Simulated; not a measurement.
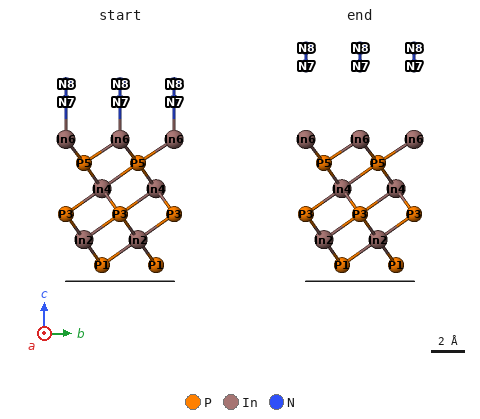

The structure of a slab of composition In3P3N2 (cut from the Fm-3m phase) before (left) and after (right) a constrained relaxation, at one scale.

The picture is a ball-and-stick view of the 1 × 2 repeat of the cell, outlined in the plane, without the vacuum, seen along the a axis.

Case: N2 put at a top In site. The slab is the (1 1 1) face of InP with N2 on it. 3 atoms are held fixed.

All numbers below come from an electronic-structure code, DFT PBEsol, scalar-relativistic, plane waves, PAW. Settings: plane-wave cutoff 420 eV; k-point mesh 9 × 9 × 1; occupations gaussian; smearing width 0.1 eV; no spin polarisation; dipole correction; atoms relaxed in a fixed cell; force threshold 0.03 eV/Å; at most 70 steps.

Summarise the run.

Answer. Over 15 geometry steps the energy falls by 0.617 eV per cell of the calculation. The largest force component left free by the constraints goes from 2 to 0.0022 eV/Å. The largest moves, 2.20 Å, are those of N7 and N8. N8 goes along the normal (+c). P and In stay in place. The lattice vectors keep their values. Among the contacts that change: In6–N7 2.340 → 4.544 Å. Near contacts open, among them: In6–N7 (2.34 → 4.54 Å). Cost: 3.3 min on 2 threads of Arm Neoverse V1, with other jobs on the host, peak memory 0.61 GiB.

Limits of the set-up: the periodic images lie only 3.9 Å apart, so the values are limited by the cell's size.
